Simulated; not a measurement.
# Band-structure calculation of NaTiS2

- system: NaTiS2 (4 atoms in the cell)
- method: DFT PBE, scalar-relativistic, plane waves, PAW, spin-polarised

The structure derives from an entry of the Crystallography Open Database.

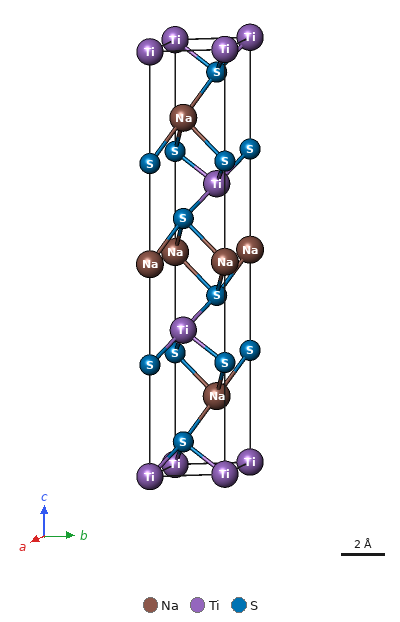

**Figure 1.** The structure as given in the input (ball-and-stick view of the cell 3 times as large as that of the calculation, set on its symmetry axes, seen slightly off an axis). Near neighbours in the crystal (not all of them lie inside the picture): Na has 6 S at 2.82 Å; Ti has 6 S at 2.50 Å; S has 3 Na at 2.82 Å and 3 Ti at 2.50 Å.

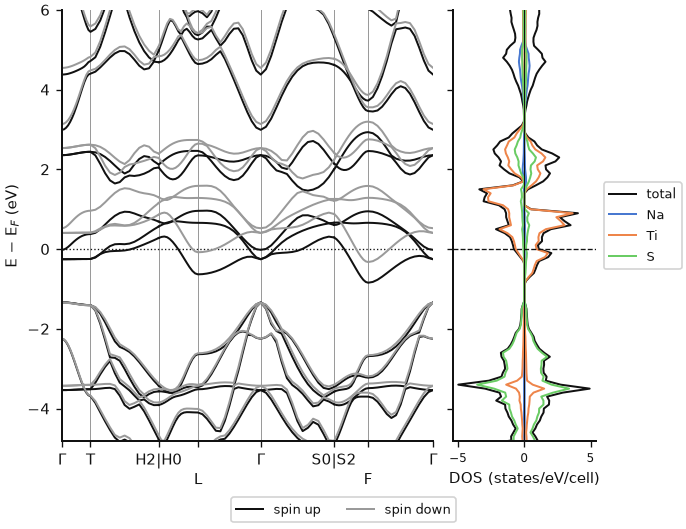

**Figure 2.** Band structure along Γ–T–H2|H0–L–Γ–S0|S2–F–Γ and density of states (projected on Löwdin-orthogonalised atomic shells), with energies from the Fermi level. Bands cross the Fermi level: a metal at this level of theory.

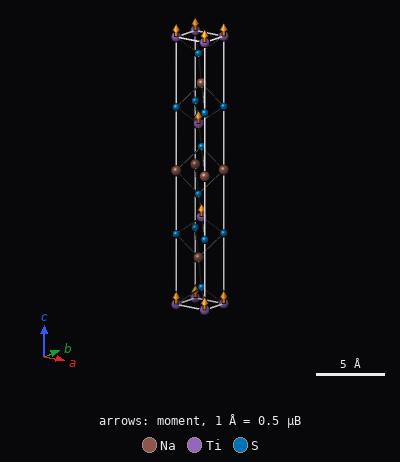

**Figure 3.** Magnetic moments of the sites as orange arrows (ball-and-stick view of the cell 3 times as large as that of the calculation, set on its symmetry axes, seen slightly off an axis); small moments hardly show. The run is collinear, so the axis drawn is arbitrary. Site moments: Ti2 (0.53 μB). They are counted near the atoms and needn't add up to the moment of the cell. Atoms are counted from 1 in the order of the input.

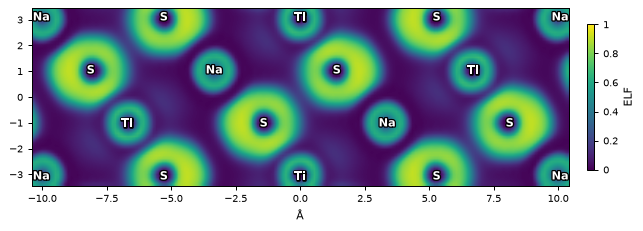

**Figure 4.** ELF on the (110) plane of the conventional cell. The plane passes through Na, Ti and S nuclei. Ti–S (2.50 Å): the ELF is about 0.45 at the midpoint (no shared pair; the contact is polar). Na–S (2.82 Å): the ELF is about 0.45 at the midpoint; a polar contact without a shared pair, in a metal. The strong features right at Na and Ti lie inside the PAW spheres (semicore, d or f shells) and say nothing about bonding. In a PAW calculation such maps are meaningful between the atoms, not at the nuclei.

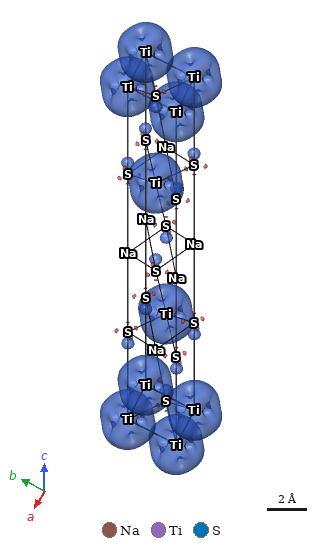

**Figure 5.** Isosurfaces of the magnetisation density (up minus down) at +0.01 (blue) and −0.01 e/Å³ (red), seen at an oblique angle. Sticks mark near contacts. The outline is the cell set on symmetry axes. The cell of the calculation (4 atoms) carries 0.7 μB net.

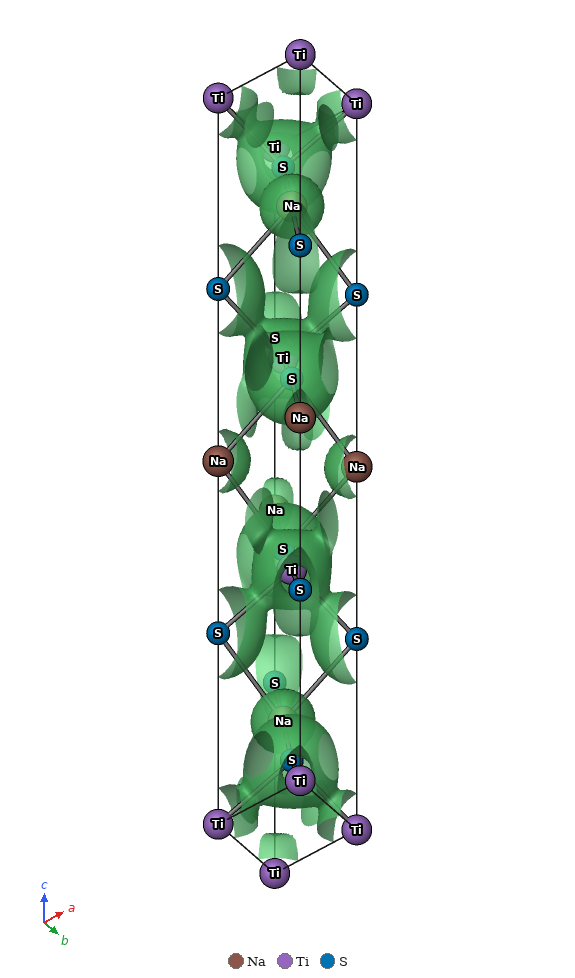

**Figure 6.** Isosurface of the valence electron density at 0.3 e/Å³ (green), seen at an oblique angle. Sticks mark near contacts. The outline is the cell set on symmetry axes. At this value the density is joined into sheets; it holds about 80 % of the electrons treated as valence (semicore included). It is pinched off along the Na–S (2.82 Å) contacts. On the grid the lowest density along these lines, outside the cores, is 0.37 e/Å³ (Ti–S, 2.50 Å) and 0.09 e/Å³ (Na–S, 2.82 Å).

The input and output of the run follow.

**Input file**
```yaml
crystal:
  lattice:
    - [1.7801911083, 1.0277938156, 6.7044732179]
    - [-1.7801911083, 1.0277938156, 6.7044732179]
    - [0.0, -2.0555876312, 6.7044732179]
  atoms:
    - { symbol: Na, position: [0.5, 0.5, 0.5] }
    - { symbol: Ti, position: [0.0, 0.0, 0.0], spin: 0.58 }
    - { symbol: S, position: [0.2629108512, 0.2629108512, 0.2629108512] }
    - { symbol: S, position: [0.7370891488, 0.7370891488, 0.7370891488] }
basis:
  ecutwfc: 420
kpoints:
  mp_grid: { grid: [15, 15, 15] }
  band_path:
    path:
      - [[0.0, 0.0, 0.0], [0.5, 0.5, 0.5], [0.81766613, 0.18233387, 0.5]]
      - [[0.5, -0.18233387, 0.18233387], [0.5, 0.0, 0.0], [0.0, 0.0, 0.0], [0.34116693, -0.34116693, 0.0]]
      - [[0.65883307, 0.0, 0.34116693], [0.5, 0.0, 0.5], [0.0, 0.0, 0.0]]
    npoints: 14
hamiltonian:
  xc: pbe
scf:
  occupations: { method: gaussian, width: 0.1 }
  n_extra_bands: 10
output:
  forces: true
  stress: true
  eigenvalues: true
  populations: true
  dos: { projected: true, de: 0.02, nscf_kmesh: { grid: [23, 23, 23] } }
  bader: true
  write_density: true
  write_potential: true
  elf: true
  volumetric_format: npy
magnetization:
  spin_polarized: true
checkpoint:
  read: start.run
  write: ck
  compress: false
  write_wavefunctions: false
  write_every: 100000
```

Launch command:
```bash
dft run input.yaml --threads 1 --pin off --max-ram 2560MiB --backend cpu --events-out ev --progress --plain --runs-dir out
```

**The program's output**
```
Warning: checkpoint.read: spin seed differs: saved 021097c77e32…, current 0c4540cb6ae5…; the loaded state replaces the seed-built initial guess (but the starting_ns of a DFT+U solve that opens without the state's occupation matrices), so the run may converge into the producing seed's basin, or, where the symmetry group that follows from this deck's starting moments and starting_ns does not hold the saved magnetisation, lose that magnetisation at its first build. Where atoms have moved since the state was saved, this difference can also decide whether moments are moved with them. A self-consistent run of this deck without the state starts from its starting moments and, under a DFT+U term, its starting_ns
basis.fft_grid_basis auto: the FFT boxes are laid along the combinations [[1, -1, 0], [0, 1, 0], [0, -1, 1]] of the cell's own vectors, 3.560, 7.013 and 3.560 Å long. The dense box has 24×48×24 points. Along the cell's own vectors, as sized, it would have 48×48×48, 4.00 times as many. Of the 12 symmetry operations that the crystal satisfies within crystal.symmetry.tolerance (time reversal apart; of a slab, those that keep its plane) the dense box along the cell's own vectors carries 12, and the one as laid loses 8 of those. basis.fft_grid_basis: typed keeps the cell's own vectors: state it where this run's energies or levels are differenced outside the engine with another run's, or held beside a run that keeps those vectors. Those combinations have planes normal to reciprocal vector 3, as the cell's own vectors have. Each planar average written beside output.write_density, output.write_potential has a row for each plane of the box: 24. The volumetric files lie along those combinations, not along the cell's own vectors: a cube or XSF file states them, and fields.json those of NumPy files.
scf.n_extra_bands = 10 over 17 filled bands (N_el = 33.0): the run solves 27 bands
Engine: dft, x86_64-unknown-linux-gnu
Pseudopotentials: kind: paw
Pseudopotential: Na, paw, valence charge 9, recommended cutoff 420 eV (normal), Na.paw
Pseudopotential: Ti, paw, valence charge 12, recommended cutoff 420 eV (normal), Ti.paw
Pseudopotential: S, paw, valence charge 6, recommended cutoff 420 eV (normal), S.paw
Functional definition: PBE
  parameter kappa = 0.804
  parameter beta = 0.06672455060314922
  exchange = pbe_x(kappa = kappa, mu = beta*pi^2/3)
  correlation = pbe_c(beta = beta)
Crystal: 4 atoms, lattice volume = 73.602 Å³
Basis set: ecut = 420 eV, 1433 PW (Γ), FFT grids on a1−a2, a2, −a2+a3, exchange–correlation on 48×96×48 points (8 copies of the dense FFT grid, shifted against one another)
Bands: 27, of which v1, the nominal top of the filled ones, is band 17 counted from 1 (16 counted from 0)
Symmetry: 12 space group operations
Space group: R-3m (ITA 166), of the structure as read, at distance tolerance 4.2e-5 Å
Magnetic group: BNS 166.97 (UNI 1327), of the structure as read, at distance tolerance 4.2e-5 Å
k-points: 344 of 3375
Non-local potential: Na, projectors of the file, l = 0: 3, l = 1: 2, l = 2: 1
Non-local potential: Ti, projectors of the file, l = 0: 3, l = 1: 2, l = 2: 3, l = 3: 1
Non-local potential: S, projectors of the file, l = 0: 2, l = 1: 2, l = 2: 2
PAW form: soft (Blöchl's): semilocal exchange-correlation on the pseudo side does not see the compensation charge
PAW one-centre angular grid: Na, 110 points (default); XC on 64 Gauss nodes
PAW one-centre angular grid: Ti, 590 points (default); XC on 64 Gauss nodes
PAW one-centre angular grid: S, 110 points (default); XC on 64 Gauss nodes
Initial density: read from a saved state, or passed on in memory by an earlier SCF of this step, an earlier step, the calling program or the single point that the run made first
Starting moments: Σ|m| = 0.58 μB on 1 of 4 sites; this step starts from the density that it was given
Initial wavefunctions: pseudopotential atomic-orbital guess
Functional: x = pbe(κ = 0.804, μ = 0.2195149727645171), c = pbe(β = 0.06672455060314922)
iter 1 solved again at ethr=6.74e-8 eV; its pass at ethr=3.10e-3 eV (dr2=2.22e-5 eV) is discarded
SCF iter   1: F=—  HF=-5795.685257 eV  |F-HF|=—  |Δ(HF+E_count)|=         —  Δρ=3.33e-7 (↑3.33e-7 ↓3.22e-7)  dr2=3.03e-10  dr2_m=1.63e-13  M=0.705 μB ∫|m|=0.779 μB  β_m=0.30  ethr=6.74e-8  ⟨swp⟩=2.9  Hψ=126196  notcnv=0
eigensolver tolerance schedule: the retry pair's looser diagonalisation over-reported the residual by 73365.21 of it (diagonalisation noise at an unbounded share of the residual, at the tolerance the schedule requests for it); recorded, not acted on — ethr = c·dr2/N_el stays at c = 1.0e-1
preconditioner: auto → Kerker (q_TF=auto, 2.387 Å⁻¹)  [metal: Δε(μ)=0.001 eV  Ē_g=10.258 eV  σ=0.100 eV  W_gap=0.01  n_scr=16 (ndim 8)  ℏωp=17.8 eV  f_vac=0.005  D(μ)=2.10/eV (n_scr^D=16)]
spin=Collinear: Kerker preconditioning applied to the charge; magnetization (m = ρ↑ − ρ↓) channel mixes plain (no charge-response kernel on spin).
SCF iter   2: F=-5795.685257 eV  HF=-5795.685257 eV  |F-HF|=3.37e-11  |Δ(HF+E_count)|=   4.51e-9  Δρ=1.20e-7 (↑1.20e-7 ↓1.19e-7)  dr2=3.60e-11  dr2_m=2.13e-13  M=0.705 μB ∫|m|=0.779 μB  ethr=1.00e-12  ⟨swp⟩=9.7  Hψ=103511  notcnv=0
SCF 1 converged in 2 iterations: F = -5795.685257 eV  dr2 = 3.60e-11
  greatest PAW one-centre occupation: 0.999 electrons in one spin orbital (limit 2), on the Na atom at site 0 (counted from 0), in its partial waves of l = 0
NSCF: frozen V_eff on 101 k-points
NSCF: frozen V_eff on 1156 k-points
SCF converged after 2 iterations
Magnetization: 0.7051 μB (16.8526 up, 16.1474 down)
Absolute magnetization: 0.7791 μB (∫|ρ↑−ρ↓|, with the PAW one-centre terms)
Spin contamination: 0.0059 ħ² per cell (⟨S²⟩ above its minimum at these occupations)
Per-site moments (μB) at R_I (Å): [(0.0012807886119901649, 1.1647382083161915), (0.52770436543281, 1.0297419609236627), (-0.006924539546563908, 1.0297419609236627), (-0.0069245395465638675, 1.0297419609236629)]
Free energy (F): -5795.685257 eV
Harris-Foulkes:  -5795.685257 eV  (|F-HF|=3.37e-11)
Internal energy: -5795.674768 eV  (E = F + TS)
E sigma→0 (E₀):  -5795.680012 eV
Entropy (-TS):   -0.010489 eV (-2.622 meV/atom)
Fermi energy:    8.423791 eV
--- Per-component energies (eV) ---
  E_band       = -392.775973
  E_kinetic    = 608.595104
  E_local      = -2548.705742  (includes V_loc(G=0)·N_el)
  E_nonlocal   = 179.335349
  E_hartree    = 968.632128
  E_xc         = -332.831832
  E_vxc        = -349.801583  (∫ρ·V_xc dr)
  E_paw        = -2510.822085  (= ΣΔE_a)
  E_vpaw       = -219.463548  (= ΣTr[D̂ρ^β])
  E_aug_tail   = 0.000091  (compensation charges beyond the density's cutoff)
  E_ewald      = -2159.877781
  E_smearing   = -0.010489  (= −TS)
  E_closure    = 0.000000  (closes the sum)
  Σ components = -5795.685257   (vs F -5795.685257, Δ=0.00e0)
--- Forces (eV/Å), atoms counted from 1 ---
  atom   1  Na    -0.00000000     0.00000000     0.00000000
  atom   2  Ti    -0.00000000    -0.00000000     0.00000000
  atom   3  S      0.00000000     0.00000000    -0.00396282
  atom   4  S      0.00000000    -0.00000000     0.00396282
  max |Σ_I F_I| component: 4.63e-18 eV/Å
--- Stress (GPa, compression-positive) ---
        0.001061       0.000000       0.000000
        0.000000       0.001061       0.000000
        0.000000       0.000000       0.018124
  P = ⅓ Tr σ = 0.0067 GPa (0.067 kbar)
--- Band table (eV; the first three rows and the last of 688) ---
  k-point 0 ↑: bands = ["-49.7252", "-44.0143", "-25.9669", "-25.9669", "-25.9287", "-15.9297", "-15.9269", "-15.9269", "-5.8618", "-4.6990", "2.3597", "4.8871", "4.8871", "6.1718", "7.0882", "7.0882", "8.1698", "8.1698", "8.4056", "10.7805", "10.7805", "11.4158", "12.8023", "15.5682", "16.0728", "16.0728", "17.8686"]
  k-point 1 ↑: bands = ["-49.7250", "-44.0142", "-25.9705", "-25.9677", "-25.9280", "-15.9292", "-15.9291", "-15.9274", "-5.8172", "-4.6868", "2.4196", "4.7308", "4.8995", "6.2561", "6.7187", "6.9289", "8.2304", "8.3187", "8.4725", "10.5982", "10.7458", "11.6046", "13.1144", "15.5757", "16.0209", "16.2392", "17.2869"]
  k-point 2 ↑: bands = ["-49.7241", "-44.0139", "-25.9806", "-25.9700", "-25.9261", "-15.9355", "-15.9288", "-15.9276", "-5.6878", "-4.6517", "2.5934", "4.3947", "4.9317", "5.9502", "6.3557", "6.6137", "8.2078", "8.5963", "8.6682", "10.2997", "10.6721", "12.0554", "13.7151", "15.5261", "15.9829", "16.6494", "16.6970"]
  k-point 343 ↓: bands = ["-49.1592", "-44.0139", "-25.4300", "-25.4271", "-25.3073", "-15.9299", "-15.9286", "-15.9268", "-5.6740", "-4.8558", "3.2913", "4.4588", "5.0293", "5.2869", "6.7012", "6.8975", "8.8650", "8.9474", "9.4573", "10.8108", "11.0085", "13.0055", "13.5378", "14.2159", "16.1881", "16.4580", "17.6609"]
--- Löwdin populations: 4 sites ---
  site symbol       q [e]    m [muB]
     0     Na      8.3413     0.0056
     1     Ti     11.2553     0.7201
     2      S      6.6211    -0.0213
     3      S      6.6211    -0.0213
  spilling = 0.004887 (of n_electrons = 33.000000)
--- Bader charges: 4 sites ---
  site symbol  charge [e]  shift [e]    m [muB]
     0     Na      0.8403     0.0002     0.0017
     1     Ti      1.6471     0.0004     0.5993
     2      S     -1.2437     0.0003     0.0521
     3      S     -1.2437     0.0003     0.0521
  estimated error of the sums over rays = 5.7e-4 e
```

**File bader_charges.tsv**
```
# site	symbol	x_ang	y_ang	z_ang	partial_charge_e	electrons	volume_ang3	relative_density_drop	shared_charge_e	partial_wave_shift_e	spin_moment_mub
# quadrature_error_electrons = 5.7e-4
0	Na	0.0000	0.0000	10.0567	0.84033	10.15967	9.07	-	0.84033	0.00024	0.00165
1	Ti	0.0000	0.0000	0.0000	1.64710	20.35290	10.00	-	1.64710	0.00042	0.59926
2	S	0.0000	0.0000	5.2880	-1.24371	17.24371	27.27	-	-1.24371	0.00033	0.05211
3	S	0.0000	0.0000	14.8254	-1.24372	17.24372	27.27	-	-1.24372	0.00033	0.05210
```

**File populations.tsv**
```
# site	symbol	l	j	q_up	q_dn
# orbitals = lowdin
# n_electrons = 33.000000
# spilling = 0.004887
0	Na	0_2S	-	0.995250	0.995248
0	Na	0_3S	-	0.179353	0.173740
0	Na	1_2P	-	2.998812	2.998851
1	Ti	0_3S	-	0.974404	0.974728
1	Ti	0_4S	-	0.280958	0.266165
1	Ti	1_3P	-	2.997940	2.997926
1	Ti	2_3D	-	1.734398	1.028807
2	S	0_3S	-	0.877108	0.877128
2	S	1_3P	-	2.422790	2.444042
3	S	0_3S	-	0.877108	0.877128
3	S	1_3P	-	2.422790	2.444042
```

**Summary**

```json
{"quantity": "outcome", "value": "converged"}
{"quantity": "space group (tolerance 0.01 Å)", "value": "R-3m (166)"}
{"quantity": "electrons treated", "value": "33"}
{"quantity": "free energy", "value": "−5795.6853 eV"}
{"quantity": "Fermi energy", "value": "8.424 eV"}
{"quantity": "gap on the k-point mesh", "value": "none (metallic)"}
{"quantity": "net moment of the cell", "value": "0.71 μB"}
{"quantity": "integrated absolute moment", "value": "0.78 μB"}
{"quantity": "pressure", "value": "0.01 GPa"}
{"quantity": "largest force (length of the vector)", "value": "0.004 eV/Å"}
{"quantity": "hardware", "value": "1 thread of Intel Xeon @ 2.50GHz (Skylake/Cascade Lake), 192 GiB of memory available, shared host"}
{"quantity": "wall time", "value": "4.5 min"}
{"quantity": "peak memory", "value": "2 GiB"}
```

**Notes**

Warnings of the run: no lower state was ruled out.
